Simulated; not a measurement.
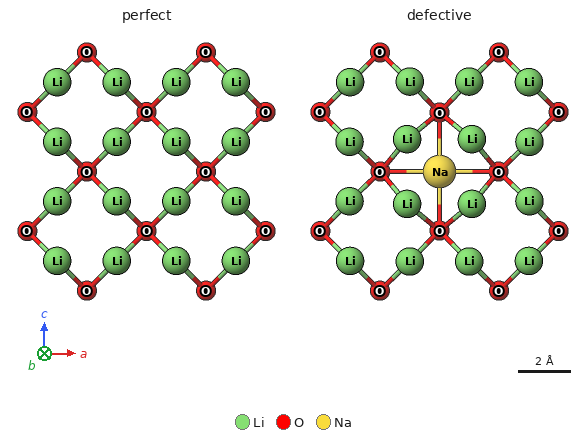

Left: perfect Li₂O. Right: the same region with one point defect, after relaxing the atoms in a supercell of 48 sites. The picture is a ball-and-stick view of the atoms within 6.0 Å of one point, in a slice 4.2 Å thick across the line of sight, seen along the b axis.

Computed with DFT PBE, scalar-relativistic, plane waves, PAW. Settings: plane-wave cutoff 420 eV; k-point mesh 2 × 2 × 2; occupations gaussian; smearing width 0.01 eV; mesh shifted by (0.5, 0.5, 0.5); no spin polarisation. The cell is small and the k-mesh coarse, so the numbers are rough. A uniform background neutralises the charged cell. The axes drawn are those of the host's conventional cell.

Which defect is it?

Answer. An extra sodium atom is put between the host's atoms (an interstitial).

The charge state of the cell is +1.

How does the lattice respond?

Answer. The Na atom starts with 8 Li at 2.00 Å, 6 O at 2.31 Å around its place and ends with 8 Li at 2.18 Å, 6 O at 2.29 Å. Of the host's atoms, a lithium atom moves furthest from its site, by 0.17 Å.

Wall-clock times, where recorded: PBE single point (48 atoms), 5.1 s on 4 threads of Arm Neoverse V1; PBE relaxation (49 atoms), 16 s on 4 threads of Arm Neoverse V2. This isn't a like-for-like benchmark. The machines were shared, so the times are rough. The program was a development build.
